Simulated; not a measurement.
# Run report: FePt3, geometry relaxation (part 2 of 3)

The same run, continued: FePt3 (interface cell, 24 atoms in the cell); DFT PBE, scalar-relativistic, plane waves, PAW, spin-polarised; cutoff 420 eV, 6×6×3 k-mesh, Gaussian smearing of 0.1 eV, collinear spins. The structure derives from an entry of the Crystallography Open Database. It belongs to a series of runs on one base structure; here: symmetric tilt boundary Sigma 3 (1 1 1), mirror on a plane, shift [0, 0].

Geometry of the input (Å; fractional positions):
```
5.5325  0.0000  0.0000
-2.7663  4.7913  0.0000
0.0000  0.0000  13.5518
Pt 1.0000  0.5000  1.0000
Fe 0.0000  0.0000  0.0000
Fe 0.6667  0.3333  0.1667
Fe 0.3333  0.6667  0.3333
Pt 0.5000  0.5000  0.0000
Pt 0.8333  0.1667  0.3333
Pt 0.1667  0.8333  0.1667
Pt 0.5000  0.0000  0.0000
Pt 0.1667  0.3333  0.1667
Pt 0.8333  0.6667  0.3333
Pt 0.6667  0.8333  0.1667
Pt 0.3333  0.1667  0.3333
Fe 0.6667  0.3333  0.8333
Fe 0.3333  0.6667  0.6667
Pt 0.8333  0.1667  0.6667
Pt 0.1667  0.8333  0.8333
Pt 0.1667  0.3333  0.8333
Pt 0.8333  0.6667  0.6667
Pt 1.0000  0.5000  0.5000
Pt 0.6667  0.8333  0.8333
Pt 0.3333  0.1667  0.6667
Fe 1.0000  0.0000  0.5000
Pt 0.5000  0.5000  0.5000
Pt 0.5000  0.0000  0.5000
```

**Log, continued**
```
relax step   3: F+E_penalty+E_count = -252301.67835472 eV  Δ(F+E_penalty+E_count) = -2.407e-2 eV  max|allowed force component| = 1.718e-2 eV/Å  Δτ_max = 0.0115 Å  P = +0.010 GPa  Ω = 359.328 Å³  energy of the carried Pulay correction = -4.791e-5 eV  fix = [a, b, alpha, beta, gamma]  reactions: a +0.042, b +0.042 GPa  (8 SCF iters, dr2 threshold 2.40e-6 eV, accepted)
Initial wavefunctions: pseudopotential atomic-orbital guess (no wavefunctions were taken with the density)
iter 1 solved again at ethr=1.58e-8 eV; its pass at ethr=3.10e-3 eV (dr2=6.62e-5 eV) is discarded
SCF iter   1: F=—  HF=-252301.677431 eV  |F-HF|=—  |Δ(HF+E_count)|=         —  Δρ=3.67e-5 (↑3.67e-5 ↓1.36e-5)  dr2=5.44e-7  dr2_m=5.23e-7  M=26.517 μB ∫|m|=27.735 μB  β_m=0.30  ethr=1.58e-8  ⟨swp⟩=4.0  Hψ=46406  notcnv=0
preconditioner: auto → Kerker (q_TF=auto, 2.800 Å⁻¹)  [metal: Δε(μ)=0.004 eV  Ē_g=9.065 eV  σ=0.100 eV  W_gap=0.02  n_scr=150 (ndim 8)  ℏωp=29.6 eV  f_vac=0.000  D(μ)=21.80/eV (n_scr^D=212)]
spin=Collinear: Kerker preconditioning applied to the charge; magnetization (m = ρ↑ − ρ↓) channel mixes plain (no charge-response kernel on spin).
SCF iter   2: F=—  HF=-252301.678367 eV  |F-HF|=—  |Δ(HF+E_count)|=   9.36e-4  Δρ=2.58e-5 (↑2.58e-5 ↓1.04e-5)  dr2=2.71e-7  dr2_m=2.82e-7  M=26.517 μB ∫|m|=27.734 μB  β_m=0.51  ethr=1.29e-10  ⟨swp⟩=2.0  Hψ=10029  notcnv=0
SCF iter   3: F=—  HF=-252301.678382 eV  |F-HF|=—  |Δ(HF+E_count)|=   1.51e-5  Δρ=1.35e-5 (↑1.35e-5 ↓1.24e-5)  dr2=1.13e-6  dr2_m=1.15e-7  M=26.517 μB ∫|m|=27.735 μB  β_m=0.52  ethr=6.46e-11  ⟨swp⟩=1.9  Hψ=8676  notcnv=0  recentre
SCF iter   4: F=—  HF=-252301.678387 eV  |F-HF|=—  |Δ(HF+E_count)|=   5.04e-6  Δρ=6.30e-6 (↑1.10e-6 ↓6.30e-6)  dr2=2.16e-7  dr2_m=2.77e-8  M=26.517 μB ∫|m|=27.735 μB  β_m=0.41  ethr=6.46e-11  ⟨swp⟩=1.9  Hψ=8579  notcnv=0
SCF iter   5: F=—  HF=-252301.678387 eV  |F-HF|=—  |Δ(HF+E_count)|=   2.10e-9  Δρ=4.18e-6 (↑1.34e-6 ↓4.18e-6)  dr2=1.36e-7  dr2_m=8.51e-9  M=26.517 μB ∫|m|=27.734 μB  β_m=0.31  ethr=5.14e-11  ⟨swp⟩=1.4  Hψ=7632  notcnv=0
SCF iter   6: F=—  HF=-252301.678387 eV  |F-HF|=—  |Δ(HF+E_count)|=   9.26e-9  Δρ=1.05e-6 (↑7.57e-7 ↓1.05e-6)  dr2=1.75e-8  dr2_m=6.05e-10  M=26.517 μB ∫|m|=27.734 μB  β_m=0.57  ethr=3.24e-11  ⟨swp⟩=1.0  Hψ=7560  notcnv=0
SCF iter   7: F=—  HF=-252301.678388 eV  |F-HF|=—  |Δ(HF+E_count)|=   1.20e-6  Δρ=1.04e-6 (↑3.38e-7 ↓1.04e-6)  dr2=7.69e-9  dr2_m=6.85e-10  M=26.517 μB ∫|m|=27.734 μB  β_m=0.72  ethr=4.18e-12  ⟨swp⟩=1.6  Hψ=8367  notcnv=0
SCF iter   8: F=-252301.678388 eV  HF=-252301.678388 eV  |F-HF|=4.07e-10  |Δ(HF+E_count)|=  1.75e-10  Δρ=2.86e-7 (↑7.95e-8 ↓2.86e-7)  dr2=5.76e-10  dr2_m=4.48e-11  M=26.517 μB ∫|m|=27.734 μB  ethr=1.00e-12  ⟨swp⟩=2.1  Hψ=20826  notcnv=0
SCF 4 converged in 8 iterations: F = -252301.678388 eV  dr2 = 5.76e-10
relax step   4: F+E_penalty+E_count = -252301.67838811 eV  Δ(F+E_penalty+E_count) = -3.339e-5 eV  max|allowed force component| = 1.723e-2 eV/Å  Δτ_max = 0.0000 Å  P = +0.010 GPa  Ω = 359.328 Å³  fix = [a, b, alpha, beta, gamma]  reactions: a +0.042, b +0.042 GPa  stress off target by 5.47e-2 GPa on what of the cell is left free  SCF on the basis re-selected at this cell (its energy is not comparable with the rows above)  (8 SCF iters)
```

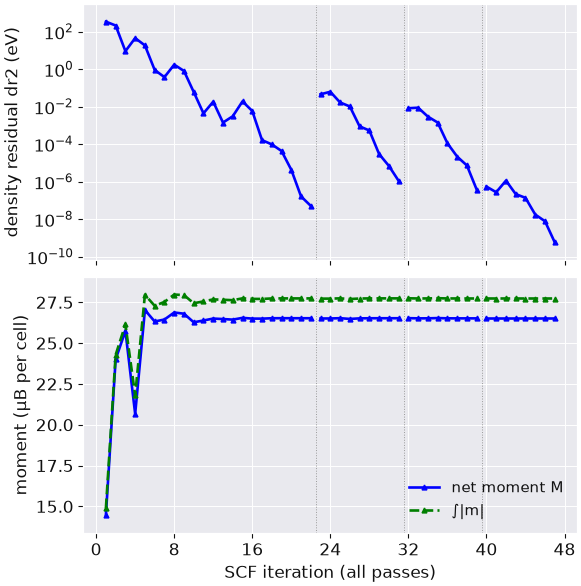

Figure 1. Convergence of the self-consistent field: density residual dr2 and magnetic moment against the SCF iteration. The dotted lines part the SCF passes of the relaxation: geometry steps, rejected trials and re-solves on a re-selected basis. The passes take 22, 9, 8 and 8 iterations. The net moment goes from 14.5 to 26.5 μB per cell.

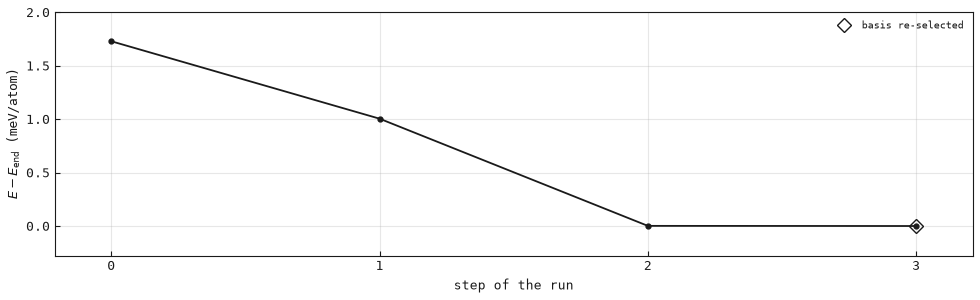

Figure 2. Progress of the relaxation, step by step (the first geometry is step 0 here and step 1 in the log).

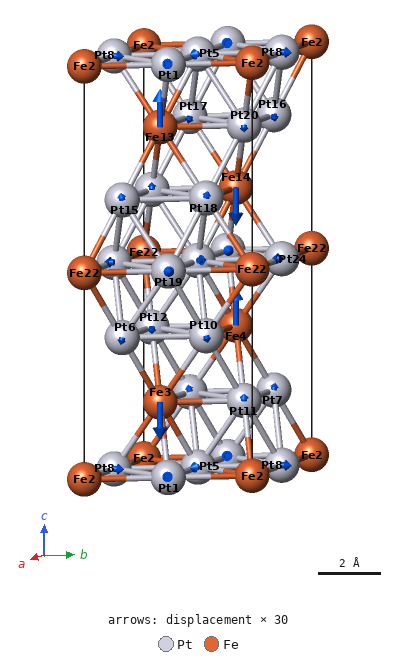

Figure 3. The starting structure with the displacements as blue arrows, magnified 30 times (ball-and-stick view of the cell of the calculation, seen slightly off an axis). The largest moves relative to the cell, 0.042 Å, are those of Fe3, Fe4, Fe13 and Fe14. By element the largest moves are Fe 0.042 Å, Pt 0.012 Å. The drawn cell changes at constant volume: a = b stay at 5.533 Å, c 13.552 → 13.556 Å (0.0 %). Among the contacts that change: Fe14–Pt19 2.766 → 2.726 Å, Fe13–Pt15 2.766 → 2.796 Å, Pt19–Pt23 2.766 → 2.787 Å, Pt10–Pt11 2.766 → 2.753 Å. After 2 geometry steps the energy has fallen by 1.7 meV per atom. The largest force component goes from 0.34 to 0.017 eV/Å. Pressure: 0.09 GPa at the start and 0.01 GPa at the end. A last SCF at the same geometry on a re-selected plane-wave basis shifts the energy by next to nothing (0.0 meV per atom). (Atoms are counted from 1 in the order of the input.)

```
basis re-selected at this cell: Δ(F+E_penalty+E_count) = -3.339e-5 eV, ΔP = -0.000 GPa vs the last step (what re-selecting the basis moved, of the pressure what is left beyond the Pulay correction that the steps carried, after the strain that the cell walked since its last selection, with what the two solves' SCF thresholds leave and, on support functions, any second-order correction that the steps lacked; it is no measure of the basis error at this ecutwfc). This SCF's stress stands 5.47e-2 GPa from its target on what of the cell is left free (relax.cell.stress_tol is 1.00e-1 GPa) and its largest allowed force component is 1.72e-2 eV/Å (relax.f_tol is 2.00e-2 eV/Å): within both
SCF converged after 8 iterations
Magnetization: 26.5169 μB (223.2584 up, 196.7416 down)
Absolute magnetization: 27.7383 μB (∫|ρ↑−ρ↓|, with the PAW one-centre terms)
Spin contamination: 0.6903 ħ² per cell (⟨S²⟩ above its minimum at these occupations)
Per-site moments (μB) at R_I (Å): [(0.403735665407643, 1.124374984916384), (3.3296285807553274, 1.1410901403413065), (3.2870386218994105, 1.1243749849163844), (3.2870386218994114, 1.1243749849163849), (0.40373566540764266, 1.124374984916384), (0.39011890286609957, 1.135444741830142), (0.39011890286609957, 1.135444741830142), (0.40373566540764333, 1.124374984916384), (0.3901189028661012, 1.135444741830142), (0.3901189028661011, 1.135444741830142), (0.3901189028661008, 1.1354447418301423), (0.3901189028661005, 1.1354447418301423), (3.2870386218994136, 1.124374984916384), (3.2870386218994136, 1.1243749849163842), (0.39011890286609974, 1.1354447418301425), (0.3901189028660994, 1.1354447418301425), (0.39011890286609946, 1.1354447418301425), (0.39011890286609935, 1.1354447418301425), (0.40373566540764216, 1.1243749849163842), (0.3901189028660998, 1.1354447418301428), (0.3901189028661, 1.1354447418301428), (3.329628580755327, 1.1410901403413065), (0.4037356654076424, 1.1243749849163844), (0.4037356654076431, 1.1243749849163842)]
Free energy (F): -252301.678388 eV
Harris-Foulkes:  -252301.678388 eV  (|F-HF|=4.07e-10)
Internal energy: -252301.569401 eV  (E = F + TS)
E sigma→0 (E₀):  -252301.623895 eV
Entropy (-TS):   -0.108987 eV (-4.541 meV/atom)
Fermi energy:    21.245718 eV
--- Per-component energies (eV) ---
  E_band       = -4120.324453
  E_kinetic    = 13531.992918
  E_local      = -40550.096421  (includes V_loc(G=0)·N_el)
  E_nonlocal   = 4935.372979
  E_hartree    = 15657.591423
  E_xc         = -5410.464195
  E_vxc        = -6349.741961  (∫ρ·V_xc dr)
  E_paw        = -178381.455170  (= ΣΔE_a)
  E_vpaw       = -7003.044292  (= ΣTr[D̂ρ^β])
  E_aug_tail   = 0.009100  (compensation charges beyond the density's cutoff)
  E_ewald      = -62084.520034
  E_smearing   = -0.108987  (= −TS)
  E_closure    = 0.000000  (closes the sum)
  Σ components = -252301.678388   (vs F -252301.678388, Δ=0.00e0)
--- Forces (eV/Å), atoms counted from 1 ---
  atom   1  Pt     0.01203867     0.00695053     0.00000000
  atom   2  Fe     0.00000000     0.00000000     0.00000000
  atom   3  Fe     0.00000000    -0.00000000     0.01029735
  atom   4  Fe     0.00000000     0.00000000    -0.01029735
  atom   5  Pt    -0.01203867     0.00695053     0.00000000
  atom   6  Pt     0.00194774    -0.00112453    -0.01722668
  atom   7  Pt    -0.00194774     0.00112453     0.01722668
  atom   8  Pt    -0.00000000    -0.01390106     0.00000000
  atom   9  Pt    -0.00000000    -0.00224906     0.01722668
  atom  10  Pt     0.00000000     0.00224906    -0.01722668
  atom  11  Pt     0.00194774     0.00112453     0.01722668
  atom  12  Pt    -0.00194774    -0.00112453    -0.01722668
  atom  13  Fe    -0.00000000    -0.00000000    -0.01029735
  atom  14  Fe    -0.00000000     0.00000000     0.01029735
  atom  15  Pt     0.00194774    -0.00112453     0.01722668
  atom  16  Pt    -0.00194774     0.00112453    -0.01722668
  atom  17  Pt    -0.00000000    -0.00224906    -0.01722668
  atom  18  Pt     0.00000000     0.00224906     0.01722668
  atom  19  Pt    -0.01203867    -0.00695053     0.00000000
  atom  20  Pt     0.00194774     0.00112453    -0.01722668
  atom  21  Pt    -0.00194774    -0.00112453     0.01722668
  atom  22  Fe     0.00000000    -0.00000000     0.00000000
  atom  23  Pt     0.01203867    -0.00695053     0.00000000
  atom  24  Pt     0.00000000     0.01390106     0.00000000
  max |Σ_I F_I| component: 1.73e-17 eV/Å
--- Stress (GPa, compression-positive) ---
        0.042071       0.000000       0.000000
        0.000000       0.042071       0.000000
        0.000000       0.000000      -0.054719
  P = ⅓ Tr σ = 0.0098 GPa (0.098 kbar)
--- Band table (eV; the first three rows and the last of 28) ---
  k-point 0 ↑: bands = ["-77.4079", "-77.4077", "-77.3897", "-77.3897", "-77.3897", "-77.3897", "-77.3580", "-77.3568", "-77.3456", "-77.3446", ... 60 levels left out ..., "-31.5686", "-31.5680", "-31.5600", "-31.5600", "-31.5244", "-31.5220", "-31.5176", "-31.5176", "-31.5075", "-31.5075", "-31.5043", "-31.5043", "-31.4987", "-31.4972", "-31.4972", "-31.4648", "-31.4609", "-31.4523", "-31.4523", "-31.4508", "-31.4489", "-31.4489", "-31.4489", "-31.4489", "-31.4453", "-31.4453", "11.4102", "12.3975", "12.4132",
      "14.0449", "14.0880", "14.2877", "14.3188", "14.3932", "14.4245", "14.4245", "14.4528", "14.6164", "14.7597", "14.7597", "14.7979", "14.7979", "14.8611", "14.8611", "14.9634", "14.9634", "15.0311", "15.0311", "15.2183", "15.2183", "15.2875", "15.3612", "15.3934", "15.3934", "15.5319", "15.5319", "15.5658", "15.9998", "15.9998", "16.6207", "16.7433", "16.7433", "16.8061", "16.9372", "16.9372", "16.9730", "16.9730", "17.0715", "17.1522",
      "17.2051", "17.2945", "17.3972", "17.3972", "17.4076", "17.4076", "17.4595", "17.4925", "17.4925", "17.4993", "17.4993", "17.5231", "17.5231", "17.6225", "17.6225", "17.7374", "17.7374", "17.7877", "17.7877", "17.7880", "17.8679", "17.8679", "17.8840", "17.8886", "17.8886", "17.9440", "17.9500", "17.9500", "17.9579", "18.0408", "18.0890", "18.6087", "18.6087", "18.6476", "18.6476", "18.7457", "18.7457", "18.9650", "18.9778", "19.2278",
      "19.2278", "19.4111", "19.4111", "19.5823", "19.5823", "19.6189", "19.6579", "19.6579", "19.6845", "19.7906", "19.7906", "19.8365", "19.8365", "19.9094", "19.9094", "19.9321", "19.9321", "19.9442", "20.0011", "20.0793", "20.0793", "20.1095", "20.1095", "20.1808", "20.1808", "20.2900", "20.2900", "20.3399", "20.3399", "20.4122", "20.4122", "20.4209", "20.4209", "20.6044", "20.7565", "20.7565", "21.1628", "21.1708", "21.2153", "21.2512",
      "21.2825", "21.3500", "21.4757", "21.5323", "22.0294", "22.0294", "22.2570", "22.6289", "22.6936", "22.6936", "22.8288", "23.0232", "23.0232", "23.2027", "23.2027", "23.4380", "23.5825", "23.8680", "23.8680", "24.0832", "24.0832", "26.4457", "26.5584", "26.5584", "26.5855", "26.5855", "27.4840", "27.7315", "27.7315", "27.7702", "27.7702", "27.8173", "28.5789", "28.6017", "29.4948", "29.4948", "29.9114", "30.1681", "30.1681", "30.7832",
      "30.8775", "31.0284", "31.2466", "31.4620", "31.4620", "32.3042", "32.3042", "32.3566", "32.3566", "32.7963", "33.2946"]
  k-point 1 ↑: bands = ["-77.4079", "-77.4077", "-77.3897", "-77.3897", "-77.3897", "-77.3897", "-77.3577", "-77.3571", "-77.3453", "-77.3449", ... 60 levels left out ..., "-31.5675", "-31.5675", "-31.5621", "-31.5621", "-31.5181", "-31.5142", "-31.5142", "-31.5094", "-31.5094", "-31.5057", "-31.5024", "-31.5024", "-31.4988", "-31.4988", "-31.4968", "-31.4705", "-31.4601", "-31.4534", "-31.4518", "-31.4518", "-31.4501", "-31.4501", "-31.4477", "-31.4477", "-31.4458", "-31.4458", "11.5282", "11.8718", "13.0497",
      "13.6581", "14.2432", "14.2514", "14.3121", "14.3372", "14.4556", "14.4556", "14.5677", "14.5842", "14.5842", "14.7339", "14.8936", "14.8978", "14.9076", "14.9076", "14.9424", "14.9424", "15.1062", "15.1062", "15.1445", "15.1445", "15.2309", "15.2993", "15.4037", "15.4037", "15.4655", "15.4655", "15.8299", "16.1030", "16.1030", "16.1788", "16.3408", "16.3408", "17.0542", "17.0542", "17.0650", "17.0679", "17.1437", "17.1437", "17.1742",
      "17.3133", "17.3513", "17.3827", "17.3965", "17.3965", "17.4220", "17.4250", "17.4250", "17.4647", "17.4647", "17.5498", "17.5498", "17.5990", "17.5990", "17.6319", "17.6319", "17.6434", "17.6768", "17.6768", "17.7456", "17.7456", "17.8648", "17.8648", "17.9123", "18.1235", "18.1235", "18.1515", "18.2829", "18.2829", "18.3328", "18.5063", "18.5063", "18.5390", "18.5390", "18.6230", "18.6841", "18.6841", "18.6940", "18.6940", "18.8181",
      "18.9520", "19.0130", "19.0130", "19.2786", "19.5304", "19.5304", "19.6307", "19.6307", "19.6965", "19.9054", "19.9054", "19.9327", "19.9327", "20.0392", "20.0462", "20.0462", "20.0701", "20.0701", "20.1139", "20.1417", "20.1417", "20.2041", "20.2041", "20.2277", "20.2277", "20.2350", "20.2350", "20.3266", "20.3266", "20.3712", "20.3712", "20.6078", "20.7072", "20.7072", "21.0376", "21.1782", "21.1970", "21.2236", "21.2236", "21.2786",
      "21.3246", "21.3315", "21.4771", "21.4966", "21.5268", "21.5268", "21.8334", "22.1112", "22.1112", "22.8920", "22.9199", "23.3059", "23.3059", "23.4317", "23.4625", "23.4625", "23.5171", "23.8624", "23.8624", "24.0067", "24.0067", "26.5470", "26.5470", "26.5597", "26.5597", "27.0104", "27.4554", "27.8570", "27.8570", "27.8862", "27.8862", "27.8902", "28.6254", "28.6642", "29.0098", "29.4359", "29.4359", "29.7098", "29.7098", "29.9632",
      "30.3274", "31.8386", "31.9116", "31.9116", "31.9964", "31.9964", "32.5117", "32.9913", "32.9929", "32.9929", "33.0489"]
```

Timing: the PBE cell relaxation behind this (24 atoms in its input) took 4 min of wall time on 4 threads of Arm Neoverse V2, with a peak memory of 3 GiB. The command was `dft run input.yaml --threads 4 --pin off --max-ram 11264MiB --backend cpu --events-out ev --progress --plain --runs-dir out`. The host was shared, so the time is rough. The program was a development build.
